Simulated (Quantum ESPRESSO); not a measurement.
## CoSi₂: single-point calculation (part 2 of 2)

CoSi₂ (Fm-3m, 3 atoms in the cell); Kohn-Sham DFT of a periodic cell, LDA, GBRV 1.5 LDA, spin-polarised (Quantum ESPRESSO 7.5); cutoff 761.92 eV, 7×7×7 k-mesh, Gaussian smearing of 0.136 eV, collinear spins. The structure derives from an entry of the Crystallography Open Database.

## The program's output, continued
```
   -81.4949 -45.2352 -45.2338 -45.2338   0.6428   6.0224   8.7550   8.7550
    10.4572  10.4572  11.2664  13.3966  13.3966  14.8737  16.3021  16.3021
    16.9199  19.7423  19.7423  20.4582  25.1200  25.1200

          k = 0.3030 0.3030-0.3030 (  1838 PWs)   bands (ev):

   -81.4948 -45.2361 -45.2340 -45.2340   2.0731   4.0332   8.8972   8.8972
    10.3977  10.7399  10.7399  12.2854  12.2854  15.1389  15.9902  15.9902
    16.7804  22.1137  22.1137  22.6545  25.7578  25.8444

          k = 0.2020-0.0000 0.0000 (  1840 PWs)   bands (ev):

   -81.4949 -45.2340 -45.2337 -45.2337  -0.1623   7.7746   8.4433   8.4433
    10.1880  10.6876  13.5752  13.5925  13.5925  14.3565  16.4017  16.8315
    18.5293  18.5293  18.9950  18.9950  20.8481  23.1316

          k = 0.3030 0.1010-0.1010 (  1837 PWs)   bands (ev):

   -81.4949 -45.2349 -45.2339 -45.2339   0.5459   6.6585   8.5638   8.6316
     9.7707  10.7610  11.6022  12.6293  13.2375  14.4024  16.6680  17.3378
    17.8543  18.4908  20.8543  21.0748  22.6111  25.1140

          k = 0.4041 0.2020-0.2020 (  1846 PWs)   bands (ev):

   -81.4948 -45.2358 -45.2342 -45.2341   1.8079   4.8642   8.6087   8.7871
     9.6044  10.5858  10.8942  11.8545  12.3147  14.6362  16.9514  17.5009
    17.8871  18.8901  23.0059  23.3783  24.9531  25.4548

          k =-0.2020-0.4041 0.4041 (  1834 PWs)   bands (ev):

   -81.4948 -45.2361 -45.2343 -45.2341   2.8508   3.6388   8.2943   9.0304
     9.7258  10.5095  10.8224  11.6345  12.0841  14.7784  16.4556  17.1261
    18.3553  21.4084  21.9416  22.3156  26.3592  26.5325

          k =-0.1010-0.3030 0.3030 (  1832 PWs)   bands (ev):

   -81.4948 -45.2355 -45.2343 -45.2339   1.3311   5.4599   8.1402   9.1440
    10.0118  10.4800  10.8206  11.8481  13.1964  15.2011  16.2645  16.3891
    18.9107  19.5034  19.9836  23.4072  23.8404  25.8382

          k =-0.0000-0.2020 0.2020 (  1851 PWs)   bands (ev):

   -81.4949 -45.2346 -45.2340 -45.2337   0.2436   6.9603   8.2944   8.8240
    10.1738  10.6268  12.0459  12.5660  14.6320  15.1374  16.1354  16.1849
    17.8479  18.6609  18.9926  20.8420  22.0783  24.9810

          k = 0.4041-0.0000 0.0000 (  1832 PWs)   bands (ev):

   -81.4949 -45.2352 -45.2342 -45.2342   1.0451   6.7573   8.5757   8.5757
     8.6475  10.9251  11.7345  11.8066  11.8066  13.9372  15.6429  19.3647
    19.8224  19.8224  20.9721  22.5857  22.5857  25.2121

          k = 0.5051 0.1010-0.1010 (  1823 PWs)   bands (ev):

   -81.4948 -45.2357 -45.2345 -45.2343   2.0973   5.8113   7.5098   8.7002
     8.7594  10.6124  10.9380  11.2764  11.6901  14.2832  16.1771  18.8823
    19.8617  20.5393  23.1391  24.5671  24.7907  25.5200

          k =-0.1010-0.5051 0.5051 (  1825 PWs)   bands (ev):

   -81.4948 -45.2358 -45.2350 -45.2343   3.5347   4.2133   6.7620   8.8051
     9.0742  10.3551  10.6898  11.4347  11.6146  14.5223  17.8443  18.1262
    19.2126  21.2855  22.5349  22.6225  26.7365  26.7869

          k = 0.0000-0.4041 0.4041 (  1828 PWs)   bands (ev):

   -81.4948 -45.2355 -45.2350 -45.2341   2.5569   4.8717   6.9611   9.4027
     9.4721   9.7457  11.1156  11.1423  12.3331  14.7826  17.0445  17.9745
    20.4849  20.5093  20.9925  21.2617  24.6890  27.1382

          k = 0.6061-0.0000 0.0000 (  1820 PWs)   bands (ev):

   -81.4948 -45.2361 -45.2345 -45.2345   2.8755   6.0833   6.1437   8.8303
     8.8303  10.6817  10.6882  10.6882  11.1253  14.0609  15.4428  21.1030
    21.5379  21.5379  22.4830  25.2226  25.2226  27.1898

          k =-0.0000-0.6061 0.6061 (  1816 PWs)   bands (ev):

   -81.4948 -45.2361 -45.2348 -45.2345   3.6573   5.4430   5.5892   8.5926
     8.9697  10.4247  10.5751  11.0378  11.2737  14.2842  16.0431  19.5216
    21.1874  23.1257  23.5881  23.8400  24.0749  27.3394

          k = 0.4041 0.2020 0.0000 (  1838 PWs)   bands (ev):

   -81.4948 -45.2354 -45.2344 -45.2341   1.4321   5.9388   7.9393   8.9988
     9.1561  10.6327  10.9313  11.5761  12.6307  14.9396  16.3051  17.5744
    18.4983  20.2255  21.7403  22.5291  24.1496  25.5161

          k =-0.2020-0.4041 0.6061 (  1839 PWs)   bands (ev):

   -81.4948 -45.2357 -45.2348 -45.2342   2.8187   4.5472   7.5931   8.1588
     9.5891  10.3023  10.8628  11.3097  12.0285  15.2515  16.1605  18.7543
    19.4095  20.1921  21.4943  23.6008  25.6468  26.4281

          k =-0.1010-0.5051 0.7071 (  1821 PWs)   bands (ev):

   -81.4948 -45.2358 -45.2348 -45.2345   3.2194   5.3465   6.4326   7.6946
     9.5174  10.4027  10.6920  11.0715  11.6357  14.7263  16.5153  18.0713
    21.4497  21.9336  22.2940  24.0515  25.8035  26.0625

          k = 0.0000-0.4041 0.6061 (  1834 PWs)   bands (ev):

   -81.4948 -45.2355 -45.2353 -45.2345   4.1958   4.2679   6.3089   7.4209
     9.9316  10.1650  10.6698  11.1252  11.7982  15.2827  16.8498  18.3487
    19.8068  21.0072  22.6153  24.5952  25.6251  26.1730

 ------ SPIN DOWN ----------

          k = 0.0000 0.0000 0.0000 (  1837 PWs)   bands (ev):

   -81.4949 -45.2335 -45.2335 -45.2335  -0.5741   8.4164   8.4164   8.4164
    10.5859  10.5859  13.1636  15.9512  15.9512  15.9512  15.9658  15.9658
    15.9658  18.1373  18.1373  18.1373  20.8031  20.8031

          k = 0.1010 0.1010-0.1010 (  1862 PWs)   bands (ev):

   -81.4949 -45.2341 -45.2336 -45.2336  -0.2652   7.6969   8.5229   8.5229
    10.5056  10.5056  12.9589  14.1470  14.6812  14.6812  16.9328  16.9328
    17.6258  17.8834  17.8834  18.4475  22.3299  22.3299

          k = 0.2020 0.2020-0.2020 (  1841 PWs)   bands (ev):

   -81.4949 -45.2352 -45.2338 -45.2338   0.6428   6.0224   8.7550   8.7550
    10.4572  10.4572  11.2664  13.3966  13.3966  14.8737  16.3021  16.3021
    16.9199  19.7423  19.7423  20.4582  25.1200  25.1200

          k = 0.3030 0.3030-0.3030 (  1838 PWs)   bands (ev):

   -81.4948 -45.2361 -45.2340 -45.2340   2.0731   4.0332   8.8972   8.8972
    10.3977  10.7399  10.7399  12.2854  12.2854  15.1389  15.9902  15.9902
    16.7804  22.1137  22.1137  22.6545  25.7578  25.8444

          k = 0.2020-0.0000 0.0000 (  1840 PWs)   bands (ev):

   -81.4949 -45.2341 -45.2337 -45.2337  -0.1623   7.7746   8.4433   8.4433
    10.1880  10.6876  13.5752  13.5925  13.5925  14.3565  16.4017  16.8315
    18.5293  18.5293  18.9950  18.9950  20.8481  23.1316

          k = 0.3030 0.1010-0.1010 (  1837 PWs)   bands (ev):

   -81.4949 -45.2349 -45.2339 -45.2339   0.5459   6.6585   8.5638   8.6316
     9.7707  10.7610  11.6022  12.6293  13.2375  14.4024  16.6680  17.3378
    17.8543  18.4908  20.8543  21.0748  22.6111  25.1140

          k = 0.4041 0.2020-0.2020 (  1846 PWs)   bands (ev):

   -81.4948 -45.2358 -45.2342 -45.2341   1.8079   4.8642   8.6087   8.7871
     9.6044  10.5858  10.8942  11.8545  12.3147  14.6362  16.9514  17.5009
    17.8871  18.8901  23.0059  23.3783  24.9531  25.4548

          k =-0.2020-0.4041 0.4041 (  1834 PWs)   bands (ev):

   -81.4948 -45.2361 -45.2344 -45.2341   2.8508   3.6388   8.2943   9.0304
     9.7258  10.5095  10.8224  11.6345  12.0841  14.7784  16.4556  17.1261
    18.3553  21.4084  21.9416  22.3156  26.3592  26.7214

          k =-0.1010-0.3030 0.3030 (  1832 PWs)   bands (ev):

   -81.4949 -45.2355 -45.2343 -45.2339   1.3311   5.4599   8.1402   9.1440
    10.0118  10.4800  10.8206  11.8481  13.1964  15.2011  16.2645  16.3891
    18.9107  19.5034  19.9836  23.4072  23.8404  25.8382

          k =-0.0000-0.2020 0.2020 (  1851 PWs)   bands (ev):

   -81.4949 -45.2346 -45.2340 -45.2337   0.2436   6.9603   8.2944   8.8240
    10.1738  10.6268  12.0459  12.5660  14.6320  15.1374  16.1354  16.1849
    17.8479  18.6609  18.9926  20.8420  22.0783  24.9810

          k = 0.4041-0.0000 0.0000 (  1832 PWs)   bands (ev):

   -81.4949 -45.2352 -45.2342 -45.2342   1.0451   6.7573   8.5757   8.5757
     8.6475  10.9251  11.7345  11.8066  11.8066  13.9372  15.6429  19.3647
    19.8224  19.8224  20.9721  22.5857  22.5857  25.2121

          k = 0.5051 0.1010-0.1010 (  1823 PWs)   bands (ev):

   -81.4948 -45.2357 -45.2345 -45.2343   2.0973   5.8114   7.5098   8.7002
     8.7594  10.6124  10.9380  11.2764  11.6901  14.2832  16.1771  18.8823
    19.8617  20.5393  23.1391  24.5671  24.7907  25.5200

          k =-0.1010-0.5051 0.5051 (  1825 PWs)   bands (ev):

   -81.4948 -45.2358 -45.2350 -45.2343   3.5347   4.2133   6.7620   8.8051
     9.0742  10.3551  10.6898  11.4347  11.6146  14.5223  17.8443  18.1262
    19.2126  21.2855  22.5349  22.6225  26.7365  26.7869

          k = 0.0000-0.4041 0.4041 (  1828 PWs)   bands (ev):

   -81.4948 -45.2355 -45.2350 -45.2341   2.5569   4.8717   6.9611   9.4027
     9.4721   9.7457  11.1156  11.1423  12.3331  14.7826  17.0445  17.9745
    20.4849  20.5093  20.9925  21.2617  24.6890  27.1382

          k = 0.6061-0.0000 0.0000 (  1820 PWs)   bands (ev):

   -81.4948 -45.2361 -45.2345 -45.2345   2.8755   6.0833   6.1437   8.8303
     8.8303  10.6817  10.6882  10.6882  11.1253  14.0609  15.4428  21.1030
    21.5379  21.5379  22.4830  25.2226  25.2226  27.1898

          k =-0.0000-0.6061 0.6061 (  1816 PWs)   bands (ev):

   -81.4948 -45.2361 -45.2348 -45.2345   3.6573   5.4430   5.5892   8.5926
     8.9697  10.4247  10.5751  11.0378  11.2737  14.2842  16.0431  19.5216
    21.1874  23.1257  23.5881  23.8400  24.0749  27.3394

          k = 0.4041 0.2020 0.0000 (  1838 PWs)   bands (ev):

   -81.4948 -45.2354 -45.2344 -45.2341   1.4321   5.9388   7.9393   8.9988
     9.1561  10.6327  10.9313  11.5761  12.6308  14.9396  16.3051  17.5744
    18.4983  20.2256  21.7403  22.5291  24.1496  25.5161

          k =-0.2020-0.4041 0.6061 (  1839 PWs)   bands (ev):

   -81.4948 -45.2358 -45.2348 -45.2342   2.8187   4.5472   7.5931   8.1588
     9.5891  10.3023  10.8628  11.3097  12.0285  15.2515  16.1605  18.7543
    19.4095  20.1921  21.4943  23.6008  25.6468  26.4281

          k =-0.1010-0.5051 0.7071 (  1821 PWs)   bands (ev):

   -81.4948 -45.2359 -45.2348 -45.2345   3.2194   5.3465   6.4326   7.6946
     9.5174  10.4027  10.6920  11.0715  11.6357  14.7263  16.5153  18.0713
    21.4497  21.9336  22.2940  24.0515  25.8035  26.0625

          k = 0.0000-0.4041 0.6061 (  1834 PWs)   bands (ev):

   -81.4948 -45.2355 -45.2353 -45.2345   4.1958   4.2679   6.3089   7.4209
     9.9316  10.1650  10.6698  11.1252  11.7982  15.2827  16.8498  18.3487
    19.8068  21.0072  22.6153  24.5952  25.6252  26.1730

     the Fermi energy is    12.5227 ev

!    total energy              =    -317.73535478 Ry
     estimated scf accuracy    <          3.0E-11 Ry
     smearing contrib. (-TS)   =      -0.00068061 Ry
     internal energy E=F+TS    =    -317.73467416 Ry

     The total energy is F=E-TS. E is the sum of the following terms:
     one-electron contribution =    -238.09804583 Ry
     hartree contribution      =     131.95099396 Ry
     xc contribution           =     -41.18201222 Ry
     ewald contribution        =    -170.40561008 Ry

     total magnetization       =     0.00 Bohr mag/cell
     absolute magnetization    =     0.00 Bohr mag/cell

     convergence has been achieved in  22 iterations

     Forces acting on atoms (cartesian axes, Ry/au):

     atom    1 type  1   force =     0.00000000    0.00000000   -0.00000000
     atom    2 type  2   force =    -0.00000000    0.00000000    0.00000000
     atom    3 type  2   force =    -0.00000000   -0.00000000    0.00000000

     Total force =     0.000000     Total SCF correction =     0.000000

     Computing stress (Cartesian axis) and pressure

          total   stress  (Ry/bohr**3)                   (kbar)     P=      -85.49
  -0.00058116   0.00000000   0.00000000          -85.49        0.00        0.00
   0.00000000  -0.00058116   0.00000000            0.00      -85.49        0.00
   0.00000000   0.00000000  -0.00058116            0.00        0.00      -85.49

=------------------------------------------------------------------------------=
   JOB DONE.
=------------------------------------------------------------------------------=
```

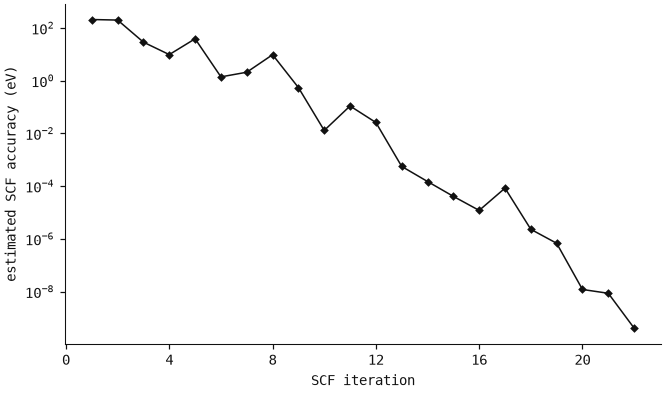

**Figure 1.** Convergence of the self-consistent field: estimated SCF accuracy against the iteration. The field takes 22 iterations in all.

The run was set up as follows.

## Input
```
&CONTROL
  calculation = 'scf'
  prefix = 'pwscf'
  outdir = './tmp'
  pseudo_dir = './pseudo'
  tprnfor = .true.
  tstress = .true.
  disk_io = 'nowf'
/
&SYSTEM
  ibrav = 0
  nat = 3
  ntyp = 2
  ecutwfc = 56
  ecutrho = 448
  nbnd = 22
  occupations = 'smearing'
  smearing = 'gaussian'
  degauss = 0.00999582
  nspin = 2
  starting_magnetization(1) = 0.1176
  starting_magnetization(2) = 0
/
&ELECTRONS
  conv_thr = 6d-10
  electron_maxstep = 120
  mixing_beta = 0.3
/
ATOMIC_SPECIES
Co    58.9332 co_lda_v1.2.uspp.F.UPF
Si    28.0850 si_lda_v1.uspp.F.UPF
CELL_PARAMETERS angstrom
   0.0000000000    2.6780000000    2.6780000000
   2.6780000000    0.0000000000    2.6780000000
   2.6780000000    2.6780000000    0.0000000000
ATOMIC_POSITIONS crystal
Co     0.0000000000    0.0000000000    0.0000000000
Si     0.7500000000    0.7500000000    0.7500000000
Si     0.2500000000    0.2500000000    0.2500000000
K_POINTS automatic
7 7 7 0 0 0
```

Run as:
```bash
OMP_NUM_THREADS=1 pw.x -in pw.in > pw.out
```

## Results in brief

```tsv
quantity	value
outcome	converged
space group (tolerance 0.01 Å)	Fm-3m (225)
electrons treated	25
free energy	−4323.0097 eV
Fermi energy	12.523 eV
gap on the k-point mesh	none (metallic)
net moment of the cell	0.00 μB
integrated absolute moment	0.00 μB
pressure	−8.55 GPa
largest force (length of the vector)	under 0.001 eV/Å
hardware	1 thread of Arm Neoverse V1, 24 GiB of memory available, shared host
wall time	80 s
peak memory	0.21 GiB
```

Points of doubt noted for this run: coarse mesh. The cell is under a tension of 8.5 GPa at this level, so it is not at its equilibrium volume.
